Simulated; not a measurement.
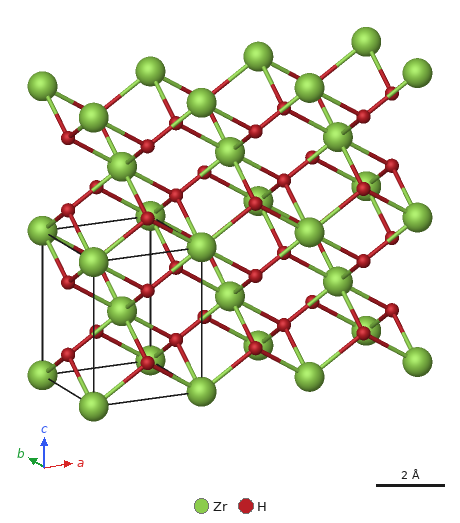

Reference structure: a symmetric starting cell of ZrH2. The picture is a ball-and-stick view of the conventional cell (2 times the calculation's cell), repeated 3 × 1 × 2 with one cell outlined, seen slightly off an axis. Lengths and directions refer to the drawn axes.

Computed with DFT PBE, scalar-relativistic, plane waves, PAW. Settings: plane-wave cutoff 420 eV; k-point mesh 16 × 16 × 16; occupations gaussian; smearing width 0.1 eV; no spin polarisation.

Change: The cell is strained by +0.7 % along c and −2.3 % across it (volume −4.0 %), the atoms keeping their fractional coordinates. No relaxation follows. The starting cell wasn't computed here and needn't be at equilibrium, so pressure and forces aren't due to the change alone.

Q: What is the effect?

A: Near-neighbour distances before and after: H–Zr 2.082 → 2.051 Å. The space group stays I4/mmm (No. 139). The pressure is 6.7 GPa (not all of it need come from the change, since the unchanged cell can be under pressure at this level too). The principal stresses (compression positive) are 4.7 GPa along c and 7.7 GPa across it. All forces vanish by symmetry.

The changed structure in the same view:

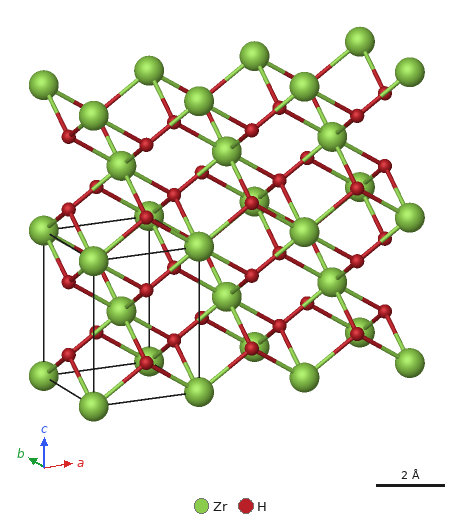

Time and hardware: the PBE single point behind this (3 atoms in its input) took 13 s of wall time on one thread (processor not recorded). The command was `dft run input.yaml --threads 1 --pin off --max-ram 1331MiB --backend cpu --events-out ev --progress --plain --runs-dir out`. The program was a development build.
